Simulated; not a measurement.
A series of calculations on Zr₂Au

Part 1: Relaxation

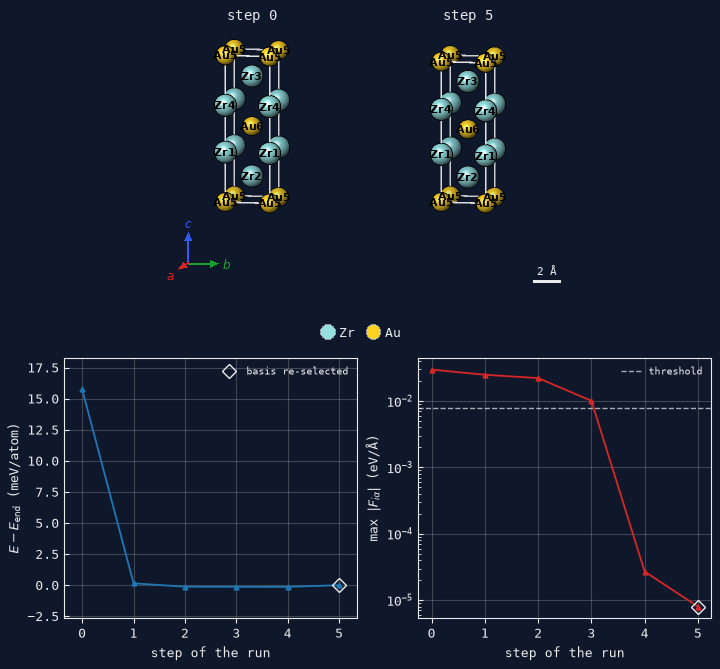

First and last geometry of a relaxation of solid Zr$_{2}$Au (set up in I4/mmm), with the history of the run. Style: spheres-only. Shown: the cell of the calculation, slightly off an axis.

Case: biaxial strain in the a-b plane of +4.5 %; c and atoms relaxed.

Level of theory: DFT PBEsol, scalar-relativistic, plane waves, PAW. Set-up: plane-wave cutoff 420 eV; k-point mesh 12 × 12 × 4; occupations gaussian; smearing width 0.1 eV; no spin polarisation; cell relaxed at fixed a, b, gamma; force threshold 0.008 eV/Å; at most 40 steps.

Q: What do the curves and the structures tell?

A: It converged. The energy falls by 15.8 meV per atom in 4 accepted moves (5 points after the start). The largest force component goes from 0.03 to under 0.0001 eV/Å. Pressure: −7.20 GPa at the start and −2.60 GPa at the end. The SCF was repeated once at an unchanged geometry on a basis and grid sized afresh for the cell, which shifted the energy by 0.1 meV per atom at most. No atom moves by more than 0.005 Å relative to the cell. Cell: a = b unchanged at 3.413 Å, c 11.221 → 10.739 Å (−4.3 %). Volume −4.3 %. Among the contacts that change: Zr1–Zr4 3.582 → 3.430 Å, Zr1–Zr2 3.152 → 3.096 Å, Zr1–Au6 3.005 → 2.961 Å. The space group stays I4/mmm (No. 139). The run took 2.4 min on 1 thread of AMD EPYC 7R43 64-Core Processor (Zen 3), on a shared host, peak memory 0.72 GiB.

Part 2: Relaxation

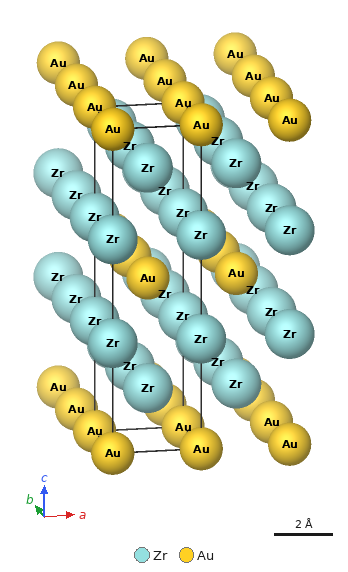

Starting structure of solid Zr$_{2}$Au (set up in I4/mmm). A spheres-only model of the cell of the calculation, repeated 2 × 3 × 1 with one cell outlined, seen from a free direction.

Case: biaxial strain in the a-b plane of -3.0 %; c and atoms relaxed.

Theory: DFT PBEsol, scalar-relativistic, plane waves, PAW.

Input file:
```yaml
crystal:
  lattice:
    - [3.1676578377, 0.0, 0.0]
    - [0.0, 3.1676578377, 0.0]
    - [0.0, 0.0, 11.7395904593]
  atoms:
    - { symbol: Zr, position: [0.0, 0.0, 0.3400396539] }
    - { symbol: Zr, position: [0.5, 0.5, 0.1599603461] }
    - { symbol: Zr, position: [0.5, 0.5, 0.8400396539] }
    - { symbol: Zr, position: [0.0, 0.0, 0.6599603461] }
    - { symbol: Au, position: [0.0, 0.0, 0.0] }
    - { symbol: Au, position: [0.5, 0.5, 0.5] }
basis:
  ecutwfc: 420
kpoints:
  mp_grid: { grid: [12, 12, 4] }
hamiltonian:
  xc: pbesol
scf:
  occupations: { method: gaussian, width: 0.1 }
output:
  forces: true
  stress: true
  eigenvalues: true
relax:
  adjacent_minimum: "off"
  f_tol: 0.008
  max_steps: 40
  cell: { stress_tol: 0.015, fix: [a, b, gamma] }
```

Command:
```bash
dft run input.yaml --threads 1 --pin off --max-ram 2560MiB --backend cpu --events-out ev --progress --plain --runs-dir out
```

> Predict the outcome.

The energy falls by 55.7 meV per cell of the calculation in 3 accepted moves (4 points after the start). Largest force component: 0.024 eV/Å at the start, 0.0021 eV/Å at the end. The pressure goes from 5.87 to 1.38 GPa. The SCF was repeated once at an unchanged geometry on a basis and grid sized afresh for the cell, which shifted the energy by 0.7 meV per cell of the calculation at most. The atoms keep their places relative to the cell (all moves are under 0.005 Å). The volume changes by +2.9 %, with a = b unchanged at 3.168 Å, c 11.740 → 12.082 Å (+2.9 %). Near-neighbour distances that change, for instance: Zr1–Zr2 3.080 → 3.122 Å, Zr1–Au6 2.923 → 2.959 Å. The space group stays I4/mmm (No. 139). Cost: 2.5 min on 1 thread of AMD EPYC 7R43 64-Core Processor (Zen 3), on a shared host, peak memory 0.68 GiB.

After the run, drawn alike:

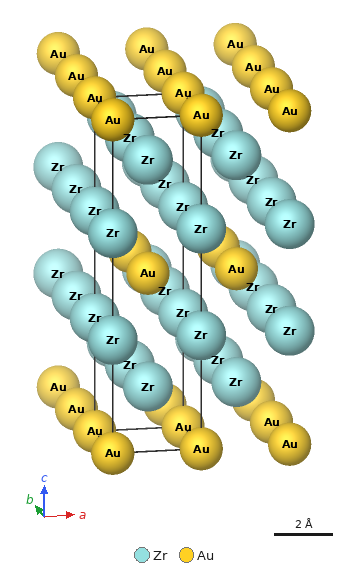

Part 3: A change

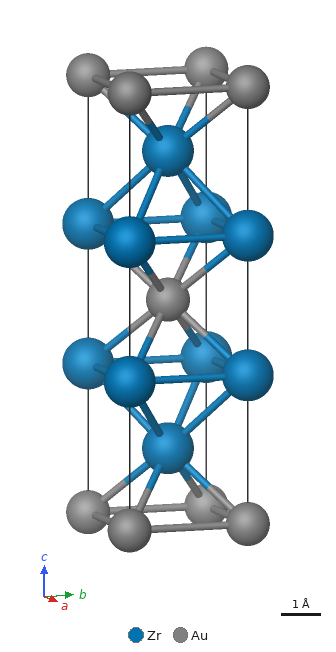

This is crystalline Zr$_{2}$Au (set up in I4/mmm). Style: ball-and-stick. Shown: the cell of the calculation, slightly off an axis.

Theory: DFT PBEsol, scalar-relativistic, plane waves, PAW. Settings: plane-wave cutoff 420 eV; k-point mesh 12 × 12 × 4; occupations gaussian; smearing width 0.1 eV; no spin polarisation.

Now this is done to it. Biaxial strain in the a–b plane, −3.0 %, is applied. The c axis and the atoms are relaxed.

Question: What is the effect?

Answer: Energy change: +8.6 meV per atom. The pressure goes from 0.0 to 1.4 GPa. The principal stresses (compression positive) are 0.0 GPa along c and 2.1 GPa across it. The drawn cell changes as follows: a = b 3.266 → 3.168 Å (−3.0 %), c 11.532 → 12.082 Å (+4.8 %); the volume changes by −1.4 %. No atom moves by more than 0.005 Å relative to the cell. Near-neighbour distances before and after: Zr–Zr 3.266 → 3.168 Å, Au–Au 3.266 → 3.168 Å, Zr–Zr 3.108 → 3.122 Å, Au–Zr 2.954 → 2.959 Å. The space group stays I4/mmm (No. 139).

Drawn alike, the variant:

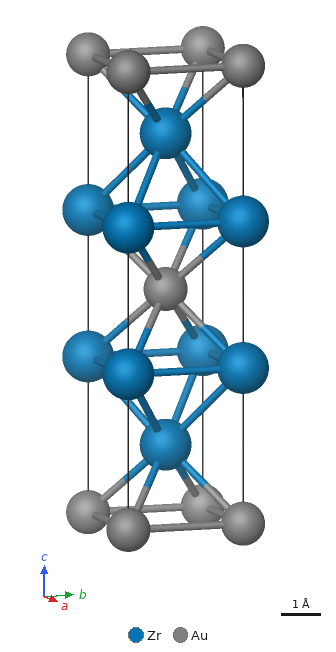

Part 4: Series

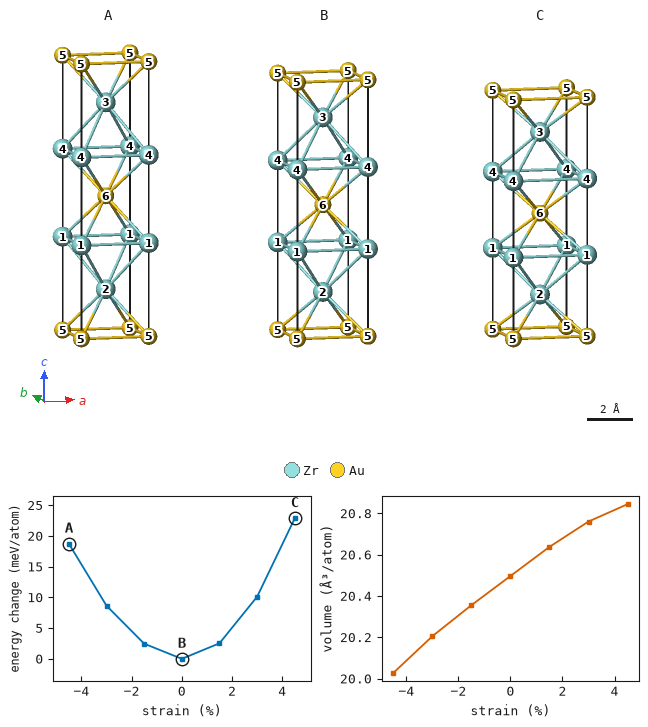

Members of a series of calculations on a crystal of Zr₂Au (set up in I4/mmm), marked on the first curve. A ball-and-stick model of the cell of the calculation, seen slightly off an axis.

Theory: DFT PBEsol, scalar-relativistic, plane waves, PAW. (plane-wave cutoff 420 eV; k-point mesh 12 × 12 × 4; occupations gaussian; smearing width 0.1 eV; no spin polarisation)

**Describe the series.**

Biaxial strain in the a–b plane, c and atoms relaxed. A (strain −4.5 %): energy change 18.7 meV/atom, volume 20.03 Å³ per atom. B (strain 0.0 %): energy change 0.0 meV/atom, volume 20.50 Å³ per atom. C (strain 4.5 %): energy change 22.9 meV/atom, volume 20.84 Å³ per atom. The rest compares A with C. The volume changes by +4.1 %, with a = b 3.119 → 3.413 Å (+9.4 %), c 12.355 → 10.739 Å (−13.1 %). Some distances before and after: Au–Au 3.119 → 3.413 Å, Zr–Zr 3.124 → 3.096 to 3.413 Å.
